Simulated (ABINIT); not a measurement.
```yaml
crystal:
  lattice:
    - [3.52305, 0.00000, 0.00000]
    - [0.00000, 3.52305, 0.00000]
    - [0.00000, 0.00000, 3.52305]
  atoms:
    - { symbol: Ni, position: [0.50000, 0.50000, 0.00000] }
    - { symbol: Ni, position: [0.50000, 0.00000, 0.50000] }
    - { symbol: Ni, position: [0.00000, 0.50000, 0.50000] }
    - { symbol: Al, position: [0.00000, 0.00000, 0.00000] }
```

Space group Pm-3m; a cell that goes back to a database of computed crystals (as listed there, or changed since), not necessarily the ambient phase; computed pressure about −16 GPa in this cell; spin-polarised.

Theory: Kohn-Sham DFT of a periodic cell, LDA, JTH PAW LDA v2.0 in ABINIT 10.8.3.

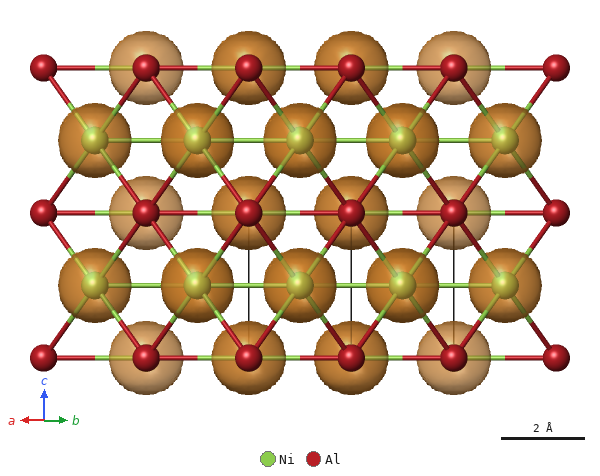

AlNi3. Isosurface of the valence pseudo-density at 0.6 e/Å³ (orange), seen along [110]. Sticks mark near contacts.

The density is the valence pseudo-density of a PAW calculation; it isn't the true density close to the nuclei.

Q: How is the density connected at this value?

A: At this value the density breaks into separate islands; it holds about 80 % of the electrons treated as valence. It bridges none of the near contacts. It is pinched off along the shortest Ni–Ni (2.49 Å) and Al–Ni (2.49 Å) contacts. On the grid the lowest density along these lines, outside the cores, is 0.33 e/Å³ (Ni–Ni, 2.49 Å) and 0.25 e/Å³ (Al–Ni, 2.49 Å).

The LDA single point behind this (4 atoms in its input) needed 37 s of wall time on one thread of Arm Neoverse V1. The command was `abinit run.abi > log 2>&1`. The host was shared with other jobs, which can slow a run.
